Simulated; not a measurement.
Given this structure:

```
B N
1.0
     3.62470    0.00000    0.00000
     0.00000    3.62470    0.00000
     0.00000    0.00000    3.62470
B N
4 4
Cartesian
  0.0000 0.0000 0.0000
  0.0000 1.8123 1.8123
  1.8123 0.0000 1.8123
  1.8123 1.8123 0.0000
  0.9062 2.7185 0.9062
  0.9062 0.9062 2.7185
  2.7185 2.7185 2.7185
  2.7185 0.9062 0.9062
```

### Describe what this structure looks like.

The structure is one of BN. Space group F-43m (No. 216), lattice face-centred cubic. The structure is of the kind named zinc blende (sphalerite type). Cell content 4 B, 4 N; Z = 4. The B atoms are each bonded to four N in a tetrahedral arrangement at 1.57 Å. N bonds to four B in a tetrahedral arrangement at 1.57 Å. The bonds build a three-dimensional framework.

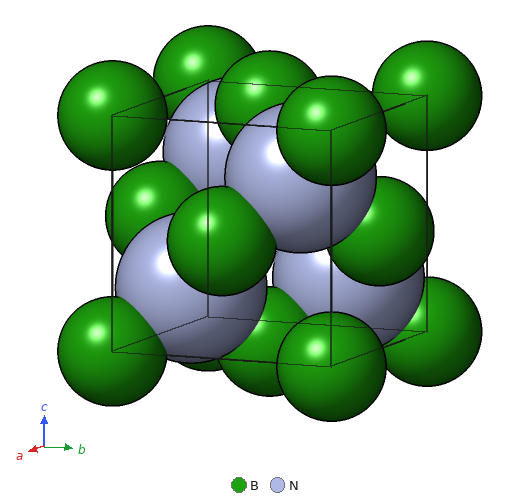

A space-filling rendering, viewed slightly off an axis. The wireframe shows the conventional unit cell.

The cell started as a structure listed in the Materials Project. Earlier steps of the study, as a rule a relaxation of our own, may have changed the cell and positions, so they can lie some per cent off the listed ones. It was run through an electronic-structure code as a DFT input.

Time and hardware: a run of the PBE single point behind this (8 atoms in its input) needed 3.4 s of wall time on one thread of Arm Neoverse V2, with a peak memory of 0.3 GiB. Command: `dft run input.yaml --threads 1 --pin off --max-ram 2560MiB --backend cpu --events-out ev --progress --plain --runs-dir out`. The host was shared, and the program was a development build.
